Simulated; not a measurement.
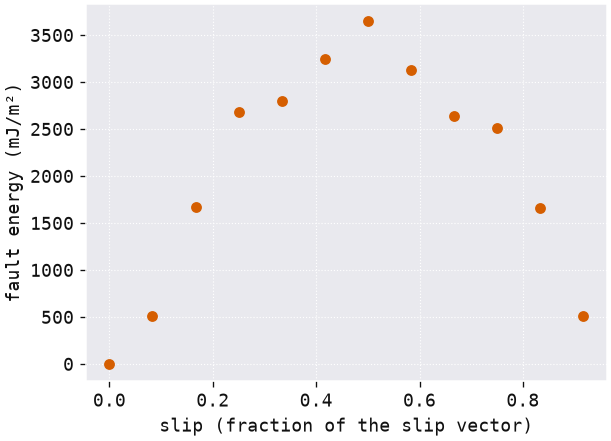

Plotted: fault energy against slip for AlGaAs₂, space group R3m (No. 160).

Structure:
```
CELL_PARAMETERS angstrom
2.00566 -3.47391 0.00000
2.00566 -1.15797 -6.54588
10.02831 3.47391 0.00000
ATOMIC_POSITIONS crystal
Al 0.33301 0.00072 0.22910
Al 0.66635 0.00072 0.56244
Al 0.99968 0.00072 0.89577
Ga 0.66684 0.49961 0.06256
Ga 0.00017 0.49961 0.39589
Ga 0.33351 0.49961 0.72923
As 0.16646 0.62547 0.93746
As 0.49979 0.62547 0.27080
As 0.83313 0.62547 0.60413
As 0.83369 0.12419 0.10427
As 0.16703 0.12419 0.43761
As 0.50036 0.12419 0.77094
```

How it was computed, with an electronic-structure code: rigid slide of a crystal across a plane by tilting cell vector c, one fault a cell, unrelaxed, by plane-wave density functional theory with PAW datasets, free energies less that of the undisturbed cell; scalar-relativistic. Level: r2SCAN, no spin polarisation.

- wave cutoff: 500 eV
- k mesh: 7×4×3
- occupations: Gaussian
- smearing width: 0.05 eV
- k shift: (0, 0, 0) (mesh steps)
- start: as given
- height of the cut: 0 (fraction of cell vector c)
- slip vector: (0, 1) (multiples of cell vectors a and b)

From this curve and the settings, what does the calculation give for the shear traction and gap on the k mesh at the same points?

The shear traction goes from 0.02 GPa at slip 0.0000 to −16.48 GPa at 0.9167, not monotonically, with a high of 21.47 GPa at 0.1667 and a low of −19.98 GPa at 0.8333. The gap on the k mesh is closed at 8 of the 12 points and is largest, 1.343 eV, at 0.0000.

| slip (fraction of the slip vector) | shear traction (GPa) | gap on the k mesh (eV) |
| --- | --- | --- |
| 0.0000 | 0.02 | 1.343 |
| 0.0833 | 16.38 | 0.732 |
| 0.1667 | 21.47 | 0.205 |
| 0.2500 | 8.89 | 0.000 |
| 0.3333 | 1.22 | 0.000 |
| 0.4167 | 11.85 | 0.000 |
| 0.5000 | −1.47 | 0.000 |
| 0.5833 | −12.76 | 0.000 |
| 0.6667 | −2.25 | 0.000 |
| 0.7500 | −7.71 | 0.000 |
| 0.8333 | −19.98 | 0.000 |
| 0.9167 | −16.48 | 1.057 |

Limits of the calculation: gap closes along the scan on a mesh chosen for the insulator; odd k mesh can miss points on the zone edge; reference crystal is not relaxed.

Timing: 12 of the runs behind this (r2SCAN single point; inputs of 12 atoms) took 73 s to 1.8 min of wall time each (median 88 s), on 2 threads of Intel Xeon at 2.7 GHz. Launch command: `dft run input.yaml --threads 2 --pin off --max-ram 5120MiB --backend cpu --events-out ev --progress --plain --runs-dir out`. The hosts were shared, and the program was a development build.
